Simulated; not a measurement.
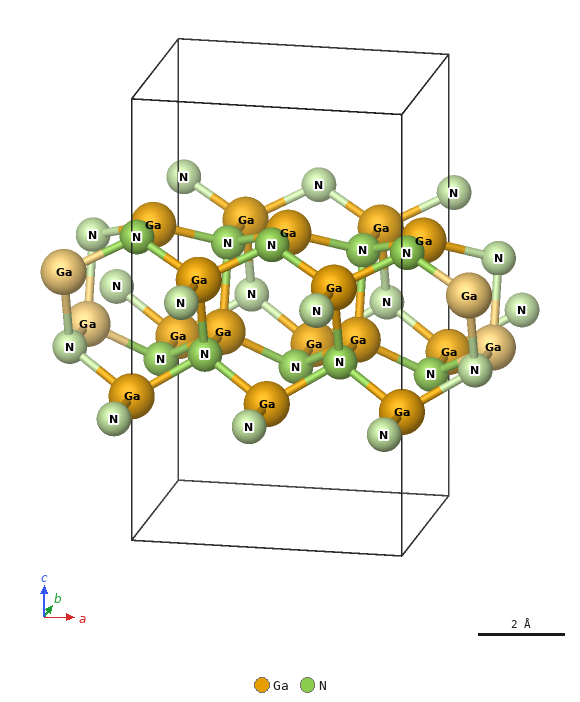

Fig. 1: The input geometry (ball-and-stick view of the cell of the calculation, with the vacuum cut short, seen slightly off an axis; neighbours outside the cell are drawn fainter). An atom can appear more than once, as a periodic image. Near neighbours in the periodic cell (some may lie outside the picture): Ga has 3 N at 1.83 to 1.98 Å; N has 3 Ga at 1.83 to 1.98 Å; Ga has 4 N at 1.90 to 2.12 Å; N has 4 Ga at 1.90 to 2.12 Å.

# Single-point calculation, with input and output: GaN

- system: GaN (slab, 16 atoms in the cell)
- method: DFT PBE, scalar-relativistic, plane waves, PAW, PAW set soft_1, no spin polarisation

The structure derives from an entry of the Crystallography Open Database. Figures and captions count atoms from 1; the log counts them from 0 in places.

Input file
```yaml
crystal:
  lattice:
    - [6.4373054365, 0.0, 0.0]
    - [0.0, 5.2434880756, 0.0]
    - [0.0, 0.0, 19.1910778342]
  atoms:
    - { symbol: Ga, position: [0.0, 0.0008659247, 0.20843019] }
    - { symbol: Ga, position: [0.5, 0.0008659247, 0.20843019] }
    - { symbol: "N", position: [0.0, 0.6241340753, 0.20843019] }
    - { symbol: "N", position: [0.5, 0.6241340753, 0.20843019] }
    - { symbol: Ga, position: [0.25, 0.5008659247, 0.2568456576] }
    - { symbol: Ga, position: [0.75, 0.5008659247, 0.2568456576] }
    - { symbol: "N", position: [0.25, 0.1241340753, 0.2568456576] }
    - { symbol: "N", position: [0.75, 0.1241340753, 0.2568456576] }
    - { symbol: Ga, position: [0.25, 0.9918618147, 0.3610150164] }
    - { symbol: Ga, position: [0.75, 0.9918618147, 0.3610150164] }
    - { symbol: "N", position: [0.25, 0.6214454682, 0.3602829983] }
    - { symbol: "N", position: [0.75, 0.6214454682, 0.3602829983] }
    - { symbol: Ga, position: [0.0, 0.462316421, 0.389709082] }
    - { symbol: Ga, position: [0.5, 0.462316421, 0.389709082] }
    - { symbol: "N", position: [0.0, 0.1155219638, 0.4007632036] }
    - { symbol: "N", position: [0.5, 0.1155219638, 0.4007632036] }
basis:
  ecutwfc: 420
kpoints:
  mp_grid: { grid: [4, 5, 1] }
hamiltonian:
  xc: pbe
  pseudopotentials: { kind: paw, paw: { folder: soft_1 } }
scf:
  occupations: { method: gaussian, width: 0.05 }
output:
  forces: true
  eigenvalues: true
efield:
  axis: 3
  dipole_correction: true
  ramp_width: 0.04
```

Run on 4 threads of Intel Xeon @ 2.50GHz (Skylake/Cascade Lake), 16 GiB of memory available, shared host.

Run as:
```bash
dft run input.yaml --threads 4 --pin off --max-ram 12288MiB --backend cpu --events-out ev --progress --plain --runs-dir out
```

The program's output
```
Engine: dft, x86_64-unknown-linux-gnu
Pseudopotentials: kind: paw
Pseudopotential: Ga, paw, valence charge 13, recommended cutoff 420 eV (normal), [file]
Pseudopotential: N, paw, valence charge 5, recommended cutoff 420 eV (normal), [file]
Functional definition: PBE
  parameter kappa = 0.804
  parameter beta = 0.06672455060314922
  exchange = pbe_x(kappa = kappa, mu = beta*pi^2/3)
  correlation = pbe_c(beta = beta)
Crystal: 16 atoms, lattice volume = 647.774 Å³
Basis set: ecut = 420 eV, 12697 PW (Γ), exchange–correlation on 90×72×270 points (8 copies of the dense FFT grid, shifted against one another)
Bands: 88, of which v1, the nominal top of the filled ones, is band 72 counted from 1 (71 counted from 0)
Symmetry: 4 space group operations
Space group: Pm (ITA 6), of the structure as read, at distance tolerance 8.7e-5 Å
k-points: 9 of 20 (time reversal used)
Non-local potential: Ga, projectors of the file, l = 0: 2, l = 1: 2, l = 2: 3, l = 3: 1
Non-local potential: N, projectors of the file, l = 0: 2, l = 1: 2, l = 2: 1
PAW form: soft (Blöchl's): semilocal exchange-correlation on the pseudo side does not see the compensation charge
PAW one-centre angular grid: Ga, 590 points (default); XC on 64 Gauss nodes
PAW one-centre angular grid: N, 110 points (default); XC on 64 Gauss nodes
Initial density: superposition of atomic densities (neutral atoms: chi_scale 0, normalization atom)
Initial wavefunctions: pseudopotential atomic-orbital guess
Functional: x = pbe(κ = 0.804, μ = 0.2195149727645171), c = pbe(β = 0.06672455060314922)
SCF iter   1: F=—  HF=-33355.238260 eV  |F-HF|=—  |Δ(HF+E_count)|=         —  Δρ=9.09e-2  dr2=7.05e1  ethr=3.10e-3  p=-0.000 e·Å  D=-7.33e-6 V/Å  ΔV_dip=0.00 eV  dr2_dipole=8.07e-2  V_vac-E_F(+/−)=8.69/8.69 eV  ⟨swp⟩=6.7  Hψ=3224  notcnv=0  defer=38
efield: sawtooth ramp at fractional position 0.7846 (placed from the atoms, in the widest stretch of the axis that holds none; the zero of the levels goes with the place), width 0.0400; the density the first Hamiltonian is built on has a dipole p = -0.000 e·Å; the dipole correction subtracts the counter field D = -7.33e-6 V/Å, which shifts the + side's vacuum level by +0.00 eV against the − side's; the planar-averaged density in the ramp window peaks in size at 5.3e-6 e/Å³
preconditioner: auto → Resta (q_TF=auto, 2.123 Å⁻¹)  ε∞=2.3  [insulator: Δε(μ)=3.107 eV  Ē_g=15.100 eV  σ=0.050 eV  W_gap=1.00  n_scr=102 (ndim 8)  ℏωp=17.5 eV  f_vac=0.628  D(μ)=0.00/eV (n_scr^D=0)  ε∞_Penn≈2.3  vacuum switching on, ρ_ref=1.7e-2 e/Å³]
SCF iter   2: F=—  HF=-33337.885608 eV  |F-HF|=—  |Δ(HF+E_count)|=    1.74e1  Δρ=4.23e-2  dr2=7.50e0  ethr=3.10e-3  p=-0.186 e·Å  D=-5.20e-2 V/Å  ΔV_dip=1.00 eV  dr2_dipole=2.16e-1  V_vac-E_F(+/−)=5.60/4.60 eV  ⟨swp⟩=4.0  Hψ=1890  notcnv=0  defer=108
SCF iter   3: F=—  HF=-33336.377311 eV  |F-HF|=—  |Δ(HF+E_count)|=    1.51e0  Δρ=1.56e-2  dr2=1.20e0  ethr=3.10e-3  p=0.029 e·Å  D=7.98e-3 V/Å  ΔV_dip=-0.15 eV  dr2_dipole=2.06e-2  V_vac-E_F(+/−)=5.34/5.49 eV  ⟨swp⟩=2.7  Hψ=1686  notcnv=0  defer=108
SCF iter   4: F=—  HF=-33336.341437 eV  |F-HF|=—  |Δ(HF+E_count)|=   3.59e-2  Δρ=8.95e-3  dr2=7.26e-1  ethr=8.37e-4  p=-0.123 e·Å  D=-3.45e-2 V/Å  ΔV_dip=0.66 eV  dr2_dipole=7.76e-2  V_vac-E_F(+/−)=5.35/4.69 eV  ⟨swp⟩=3.0  Hψ=986  notcnv=0  defer=108
SCF iter   5: F=—  HF=-33336.230591 eV  |F-HF|=—  |Δ(HF+E_count)|=   1.11e-1  Δρ=2.10e-3  dr2=4.04e-2  ethr=5.04e-4  p=-0.024 e·Å  D=-6.57e-3 V/Å  ΔV_dip=0.13 eV  dr2_dipole=5.08e-5  V_vac-E_F(+/−)=4.76/4.63 eV  ⟨swp⟩=2.8  Hψ=1057  notcnv=0  defer=108
SCF iter   6: F=—  HF=-33336.223482 eV  |F-HF|=—  |Δ(HF+E_count)|=   7.11e-3  Δρ=8.75e-4  dr2=5.74e-3  ethr=2.80e-5  p=-0.019 e·Å  D=-5.40e-3 V/Å  ΔV_dip=0.10 eV  dr2_dipole=4.54e-4  V_vac-E_F(+/−)=4.78/4.67 eV  ⟨swp⟩=2.7  Hψ=1418  notcnv=0  defer=108
SCF iter   7: F=—  HF=-33336.224607 eV  |F-HF|=—  |Δ(HF+E_count)|=   1.13e-3  Δρ=6.36e-4  dr2=5.26e-3  ethr=3.99e-6  p=-0.005 e·Å  D=-1.45e-3 V/Å  ΔV_dip=0.03 eV  dr2_dipole=6.13e-4  V_vac-E_F(+/−)=4.73/4.70 eV  ⟨swp⟩=2.0  Hψ=1295  notcnv=0  defer=108
SCF iter   8: F=—  HF=-33336.224137 eV  |F-HF|=—  |Δ(HF+E_count)|=   4.70e-4  Δρ=1.84e-4  dr2=3.56e-4  ethr=3.65e-6  p=-0.012 e·Å  D=-3.31e-3 V/Å  ΔV_dip=0.06 eV  dr2_dipole=3.52e-6  V_vac-E_F(+/−)=4.75/4.69 eV  ⟨swp⟩=2.0  Hψ=849  notcnv=0  defer=108
SCF iter   9: F=—  HF=-33336.224201 eV  |F-HF|=—  |Δ(HF+E_count)|=   6.45e-5  Δρ=8.53e-5  dr2=3.34e-5  ethr=2.47e-7  p=-0.012 e·Å  D=-3.46e-3 V/Å  ΔV_dip=0.07 eV  dr2_dipole=2.89e-8  V_vac-E_F(+/−)=4.74/4.67 eV  ⟨swp⟩=2.3  Hψ=1295  notcnv=0  defer=108
SCF iter  10: F=—  HF=-33336.224267 eV  |F-HF|=—  |Δ(HF+E_count)|=   6.59e-5  Δρ=2.74e-5  dr2=3.00e-6  ethr=2.32e-8  p=-0.012 e·Å  D=-3.43e-3 V/Å  ΔV_dip=0.07 eV  dr2_dipole=2.60e-8  V_vac-E_F(+/−)=4.74/4.67 eV  ⟨swp⟩=2.0  Hψ=1420  notcnv=0  defer=108
SCF iter  11: F=—  HF=-33336.224270 eV  |F-HF|=—  |Δ(HF+E_count)|=   2.50e-6  Δρ=9.20e-6  dr2=5.73e-7  ethr=2.08e-9  p=-0.012 e·Å  D=-3.42e-3 V/Å  ΔV_dip=0.07 eV  dr2_dipole=1.72e-10  V_vac-E_F(+/−)=4.74/4.67 eV  ⟨swp⟩=2.0  Hψ=1332  notcnv=0  defer=108
SCF iter  12: F=-33336.224270 eV  HF=-33336.224270 eV  |F-HF|=4.03e-9  |Δ(HF+E_count)|=   1.68e-7  Δρ=2.82e-6  dr2=4.04e-8  ethr=6.94e-11  p=-0.012 e·Å  D=-3.41e-3 V/Å  ΔV_dip=0.07 eV  dr2_dipole=3.75e-11  V_vac-E_F(+/−)=4.74/4.67 eV  ⟨swp⟩=15.2  Hψ=5251  notcnv=0
SCF 1 converged in 12 iterations: F = -33336.224270 eV  dr2 = 4.04e-8
  greatest PAW one-centre occupation: 0.996 electrons in one spin orbital (limit 2), on the Ga atom at site 5 (counted from 0), in its partial waves of l = 2
```

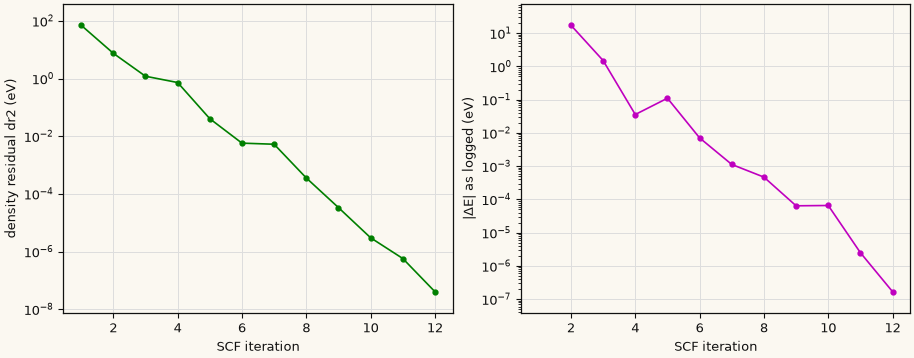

Fig. 2: Convergence of the self-consistent field: density residual dr2 and size of the energy change against the SCF iteration. The residual falls at every step.

```
SCF converged after 12 iterations
Free energy (F): -33336.224270 eV
Harris-Foulkes:  -33336.224270 eV  (|F-HF|=4.03e-9)
Internal energy: -33336.224270 eV  (E = F + TS)
E sigma→0 (E₀):  -33336.224270 eV
Fermi energy:    -0.471577 eV
Dipole field:    D = -0.003415 V/Å  (p = -0.012223 e·Å, saw-weighted, corrected)
Work function:   Φ+ = 4.7370 eV   Φ− = 4.6715 eV
Levels:          The Fermi level and band energies are counted from a zero that moves with the ramp; work functions are not
--- Per-component energies (eV) ---
  E_band       = -1587.636519
  E_kinetic    = 1901.605976
  E_local      = -106952.968227  (includes V_loc(G=0)·N_el)
  E_nonlocal   = -445.020141
  E_hartree    = 54202.578198
  E_xc         = -970.494037
  E_vxc        = -1035.618060  (∫ρ·V_xc dr)
  E_paw        = -16980.227999  (= ΣΔE_a)
  E_vpaw       = -3460.813876  (= ΣTr[D̂ρ^β])
  E_aug_tail   = 0.005355  (compensation charges beyond the density's cutoff)
  E_efield     = 0.000021  (sawtooth field / dipole correction)
  E_vefield    = 0.001175  (∫n·V_field dr)
  E_ewald      = 35908.296585
  E_smearing   = -0.000000  (= −TS)
  E_closure    = -0.000000  (closes the sum)
  Σ components = -33336.224270   (vs F -33336.224270, Δ=0.00e0)
--- Forces (eV/Å), atoms counted from 1 ---
  atom   1  Ga     0.00000000    -1.66608588     1.90972031
  atom   2  Ga     0.00000000    -1.66608588     1.90972031
  atom   3  N      0.00000000     0.55768663     0.69929120
  atom   4  N      0.00000000     0.55768663     0.69929120
  atom   5  Ga     0.00000000     0.87620736    -1.66679469
  atom   6  Ga     0.00000000     0.87620736    -1.66679469
  atom   7  N      0.00000000     0.22162472    -0.93920225
  atom   8  N      0.00000000     0.22162472    -0.93920225
  atom   9  Ga     0.00000000     0.01371884     0.01482071
  atom  10  Ga     0.00000000     0.01371884     0.01482071
  atom  11  N      0.00000000    -0.02186593     0.00437975
  atom  12  N      0.00000000    -0.02186593     0.00437975
  atom  13  Ga     0.00000000     0.00819769     0.00313685
  atom  14  Ga     0.00000000     0.00819769     0.00313685
  atom  15  N     -0.00000000     0.01052407    -0.02535777
  atom  16  N     -0.00000000     0.01052407    -0.02535777
  max |Σ_I F_I| component: 1.50e-5 eV/Å
--- Band table (eV; the first three rows and the last of 9) ---
  k-point 0: bands = ["-16.9641", "-16.5197", "-16.2330", "-16.1182", "-16.0670", "-16.0239", "-15.4467", "-15.3685", "-15.1072", "-15.0789", "-15.0656", "-15.0031", "-14.9864", "-14.9707", "-14.9565", "-14.9521", "-14.9147", "-14.9065", "-14.8796", "-14.8391", "-14.8210", "-14.7934", "-14.7723", "-14.6543", "-14.5897", "-14.5832", "-14.5437", "-14.4646", "-14.3620", "-14.2995", "-14.2931", "-14.2858", "-14.2564", "-14.2381", "-14.1996", "-14.1862", "-14.1623", "-14.1521", "-14.1329", "-14.0816", "-14.0775", "-13.5763", "-13.3828", "-12.8033", "-12.6927", "-12.6290", "-12.2456", "-12.1981", "-7.6892", "-7.1501", "-6.8045", "-6.7068", "-6.4648", "-5.6641", "-5.4259", "-5.3951", "-4.5550", "-4.3962", "-4.2420", "-3.7418", "-3.7130", "-3.4632", "-2.7378", "-2.6572", "-2.4016", "-1.9151", "-1.8118", "-1.7100", "-1.6488", "-1.2742", "-1.2134", "-0.8617", "-0.0815", "1.2035", "1.5484", "2.4282", "3.5293", "3.6516", "4.1371", "4.2145", "4.3314", "4.3317", "4.5794", "4.6481", "4.6985", "5.3690", "5.7305", "5.7871"]
  k-point 1: bands = ["-16.8994", "-16.5091", "-16.2282", "-16.1063", "-16.0589", "-16.0169", "-15.4184", "-15.3523", "-15.1035", "-15.0769", "-15.0725", "-15.0069", "-14.9868", "-14.9698", "-14.9541", "-14.9511", "-14.9195", "-14.9104", "-14.8874", "-14.8373", "-14.8236", "-14.7912", "-14.7436", "-14.6559", "-14.5649", "-14.5635", "-14.5574", "-14.4567", "-14.3689", "-14.2920", "-14.2911", "-14.2837", "-14.2552", "-14.2418", "-14.2037", "-14.1865", "-14.1632", "-14.1587", "-14.1350", "-14.0822", "-14.0793", "-13.5319", "-13.3496", "-13.1123", "-12.7774", "-12.6009", "-12.4539", "-12.2026", "-7.3890", "-7.1357", "-7.1056", "-6.7450", "-6.7449", "-6.0938", "-5.0031", "-4.8346", "-4.6706", "-4.2063", "-3.8803", "-3.5838", "-3.3400", "-3.0236", "-2.7372", "-2.6065", "-2.6059", "-2.4875", "-1.8210", "-1.7899", "-1.7520", "-1.1984", "-1.1042", "-0.9804", "0.4146", "1.0844", "1.6642", "2.3333", "3.3059", "3.6182", "3.9211", "3.9376", "4.2301", "4.5527", "4.5949", "4.6367", "4.9936", "5.5200", "5.7011", "5.9871"]
  k-point 2: bands = ["-16.7803", "-16.4921", "-16.2340", "-16.0822", "-16.0454", "-16.0056", "-15.3688", "-15.3246", "-15.0975", "-15.0831", "-15.0739", "-15.0135", "-14.9876", "-14.9685", "-14.9575", "-14.9417", "-14.9273", "-14.9194", "-14.8941", "-14.8421", "-14.8292", "-14.7878", "-14.6806", "-14.6579", "-14.5788", "-14.5142", "-14.5078", "-14.4589", "-14.3808", "-14.2898", "-14.2807", "-14.2797", "-14.2450", "-14.2095", "-14.1897", "-14.1877", "-14.1693", "-14.1653", "-14.1294", "-14.0833", "-14.0820", "-13.7670", "-13.2595", "-13.2413", "-12.9737", "-12.8815", "-12.5498", "-12.2147", "-7.7072", "-7.4066", "-7.0962", "-6.6227", "-6.4967", "-6.0005", "-5.5206", "-4.2192", "-3.7915", "-3.5958", "-3.5775", "-3.3142", "-3.2831", "-3.1231", "-2.7940", "-2.6234", "-2.5705", "-2.5618", "-1.9672", "-1.8320", "-1.7259", "-1.2708", "-1.2118", "-1.1113", "0.7719", "1.1666", "1.9158", "2.2396", "3.2760", "3.5042", "3.6773", "4.0867", "4.1832", "4.3126", "4.4035", "4.9804", "5.1358", "5.4040", "5.7996", "5.8996"]
  k-point 8: bands = ["-16.6139", "-16.6139", "-16.1207", "-16.1207", "-16.0316", "-16.0316", "-15.3360", "-15.3360", "-15.1223", "-15.1223", "-15.0252", "-15.0252", "-15.0029", "-15.0029", "-14.9855", "-14.9855", "-14.8777", "-14.8777", "-14.8552", "-14.8552", "-14.7550", "-14.7550", "-14.6772", "-14.6772", "-14.5608", "-14.5608", "-14.4716", "-14.4716", "-14.3456", "-14.3456", "-14.2761", "-14.2761", "-14.2481", "-14.2481", "-14.2172", "-14.2172", "-14.1329", "-14.1329", "-14.1193", "-14.1193", "-13.8944", "-13.8944", "-13.4601", "-13.4601", "-12.8910", "-12.8910", "-12.5508", "-12.5508", "-6.6592", "-6.6592", "-6.1720", "-6.1720", "-6.0948", "-6.0948", "-5.4445", "-5.4445", "-4.2576", "-4.2576", "-3.9978", "-3.9978", "-3.3421", "-3.3421", "-2.9261", "-2.9261", "-2.6117", "-2.6117", "-2.2387", "-2.2387", "-1.6021", "-1.6021", "-1.1238", "-1.1238", "1.0091", "1.0091", "2.2500", "2.2500", "3.7538", "3.7538", "4.6381", "4.6381", "4.9687", "4.9687", "5.2183", "5.2183", "5.6672", "5.6672", "5.8861", "5.8861"]
```

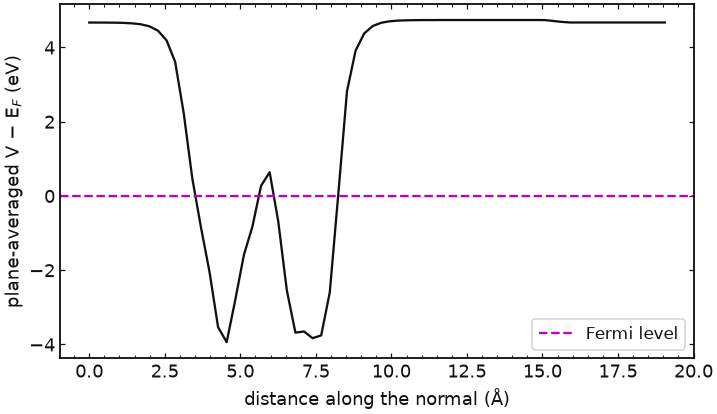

Fig. 3: Plane average of the electrostatic potential energy of an electron across the cell, from the Fermi level. The vacuum level lies 4.74 eV above the Fermi level on the upper side and 4.67 eV on the lower.

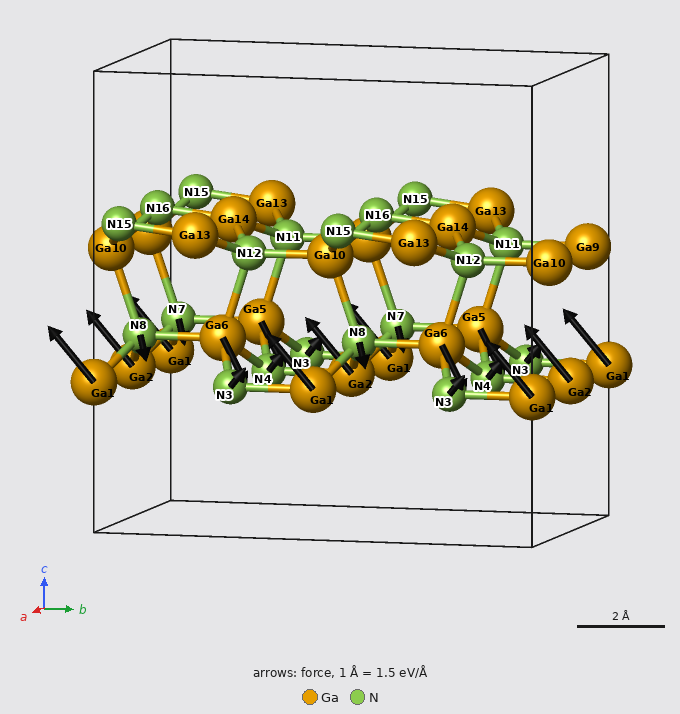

Fig. 4: Forces on the atoms as black arrows (ball-and-stick view of the 1 × 2 repeat of the cell, with the vacuum cut short, seen slightly off an axis; atoms are numbered from 1 in the order of the input); the smallest are left out. The largest act on Ga1, Ga2 (2.53 eV/Å); Ga5, Ga6 (1.88 eV/Å); N7, N8 (0.96 eV/Å); N3, N4 (0.89 eV/Å). The geometry is not a stationary point of this energy.

Summary

```tsv
quantity	value
outcome	converged
electrons treated	144
free energy	−33336.2243 eV
vacuum level above the Fermi level, top face	4.74 eV
vacuum level above the Fermi level, bottom face	4.67 eV
Fermi energy	−0.472 eV
gap on the k-point mesh	0.78 eV
vacuum level above the Fermi level (upper face)	4.74 eV
largest force (length of the vector)	2.534 eV/Å
wall time	18 s (CPU time 68 s)
peak memory	1.6 GiB
```
